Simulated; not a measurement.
Ca4Sb2O: several calculations on one system

### Relaxation

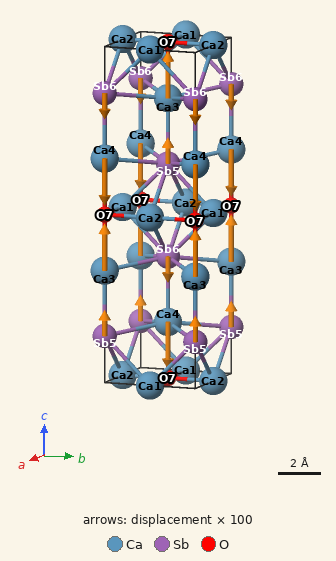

This is a relaxation of crystalline Ca4Sb2O (set up in I4/mmm). The starting structure is drawn; orange arrows show the displacements (the part carried along by the change of the cell is left out), magnified 100 times.

A ball-and-stick model of the conventional cell (2 times the calculation's cell), seen slightly off an axis. Lengths and directions refer to the drawn axes.

These are results of an electronic-structure code, DFT PBE, scalar-relativistic, plane waves, PAW, not measurements. Settings: plane-wave cutoff 420 eV; k-point mesh 8 × 8 × 8; occupations gaussian; smearing width 0.02 eV; no spin polarisation; cell and atoms relaxed; force threshold 0.005 eV/Å; at most 80 steps.

> Atoms of which element are displaced furthest, and by how much?

Calcium: up to 0.023 Å, against 0.013 Å for antimony.

> Describe the change and its energy.

After 3 accepted moves (4 points after the start) the energy has fallen by 7.7 meV per cell of the calculation. The largest force component goes from 0.094 to 0.00089 eV/Å. The pressure goes from 0.68 to 0.01 GPa. The SCF was repeated once at an unchanged geometry on a basis and grid sized afresh for the cell, which shifted the energy by 1.2 meV per cell of the calculation at most. The largest moves relative to the cell, 0.023 Å, are those of Ca3 and Ca4. Ca3 goes along +c. By element the largest moves are Ca 0.023 Å, Sb 0.013 Å. O stays in place. The drawn cell changes as follows: a = b 4.677 → 4.701 Å (+0.5 %), c 16.342 → 16.373 Å (+0.2 %); the volume changes by +1.2 %. Among the contacts that change: Ca1–Sb5 3.257 → 3.277 Å, Ca3–O7 2.726 → 2.708 Å, Ca1–Ca2 3.307 → 3.324 Å, Ca3–Sb5 3.179 → 3.195 Å. The space group stays I4/mmm (No. 139).

### Relaxation

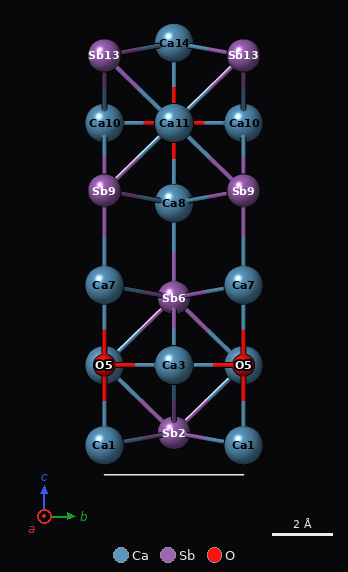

This is the input geometry for a relaxation of a slab of composition Ca4Sb2O (cut from the I4/mmm phase). A ball-and-stick model of the 2 × 1 repeat of the cell, outlined in the plane, without the vacuum, seen along the a axis.

Case: (0 0 1) slab, atoms relaxed. The slab is the (0 0 1) face of Ca4Sb2O.

Method: DFT PBE, scalar-relativistic, plane waves, PAW.

Input file:
```yaml
crystal:
  lattice:
    - [4.7012290383, 0.0, 0.0]
    - [0.0, 4.7012290383, 0.0]
    - [0.0, 0.0, 28.6027268751]
  atoms:
    - { symbol: Ca, position: [0.0, 0.0, 0.2622127615] }
    - { symbol: Sb, position: [0.5, 0.5, 0.2770440337] }
    - { symbol: Ca, position: [0.0, 0.5, 0.3568901968] }
    - { symbol: Ca, position: [0.5, 0.0, 0.3568901968] }
    - { symbol: O, position: [0.0, 0.0, 0.3568901968] }
    - { symbol: Sb, position: [0.5, 0.5, 0.4367363599] }
    - { symbol: Ca, position: [0.0, 0.0, 0.4515676321] }
    - { symbol: Ca, position: [0.5, 0.5, 0.5484323679] }
    - { symbol: Sb, position: [0.0, 0.0, 0.5632636401] }
    - { symbol: Ca, position: [0.5, 0.0, 0.6431098032] }
    - { symbol: Ca, position: [0.0, 0.5, 0.6431098032] }
    - { symbol: O, position: [0.5, 0.5, 0.6431098032] }
    - { symbol: Sb, position: [0.0, 0.0, 0.7229559663] }
    - { symbol: Ca, position: [0.5, 0.5, 0.7377872385] }
basis:
  ecutwfc: 420
kpoints:
  mp_grid: { grid: [6, 6, 1] }
hamiltonian:
  xc: pbe
scf:
  occupations: { method: gaussian, width: 0.05 }
output:
  forces: true
  eigenvalues: true
relax:
  adjacent_minimum: "off"
  f_tol: 0.02
  max_steps: 60
efield:
  axis: 3
  dipole_correction: true
```

**What does the optimiser find from here?**

The energy falls by 0.110 eV per cell of the calculation in 5 accepted moves (6 points after the start). The largest force component goes from 0.43 to 0.0033 eV/Å. The line search rejected the trial step at point 1 of the run, counted from 0. The largest moves relative to the layer's centre, 0.15 Å, are those of O5 and O12. O5 goes along the normal (−c). By element the largest moves are O 0.15 Å, Ca 0.11 Å, Sb 0.08 Å. The lattice vectors keep their values. Near-neighbour distances that change, for instance: Ca1–O5 2.708 → 2.451 Å, Ca8–O12 2.708 → 2.892 Å, Ca10–Ca14 3.586 → 3.463 Å, Ca3–Sb6 3.277 → 3.304 Å. Among the angles between lasting bonds that change: Sb2–Ca1–Sb2 165.5° → 171.9°, O5–Ca4–O5 180.0° → 175.5°, Ca3–O5–Ca3 180.0° → 175.5°. The run took roughly 8 core-minutes on a shared host.

After the run, drawn alike:

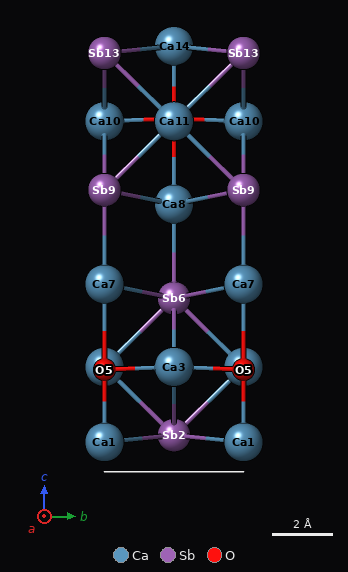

### A change

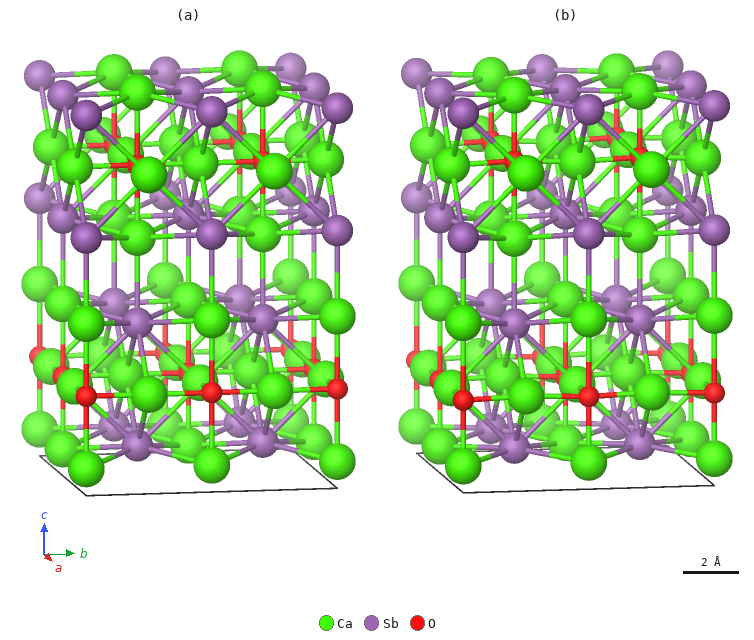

Left: a (0 0 1) slab of Ca4Sb2O as cut from the relaxed bulk. Right: the same structure after one change, at the same scale. Style: ball-and-stick. Shown: the 2 × 2 repeat of the cell, outlined in the plane, without the vacuum, slightly off an axis.

Level of theory: DFT PBE, scalar-relativistic, plane waves, PAW. Settings: plane-wave cutoff 420 eV; occupations gaussian; no spin polarisation. The k-mesh is chosen for each cell (8×8×8, 6×6×1). Smearing widths differ between the runs.

The atoms of the slab are relaxed at the bulk's in-plane cell.

What does the change do?

The surface energy (mean of the two faces) falls from 0.45 to 0.41 J/m². The top spacing, between the Ca and Sb planes, goes from 0.42 to 0.23 Å (−44.7 %), the bottom one (Ca to Sb) from 0.42 to 0.23 Å (−44.7 %). The lattice vectors keep their values. The largest moves relative to the layer's centre, 0.15 Å, are those of O atoms. Largest moves by element: O 0.15 Å, Ca 0.11 Å, Sb 0.08 Å. Near-neighbour distances before and after: Ca–O 2.708 → 2.451 to 2.892 Å, Ca–Sb 3.277 → 3.294 to 3.304 Å, Ca–Sb 3.351 → 3.333 to 3.358 Å, Ca–Sb 3.195 → 3.183 Å.
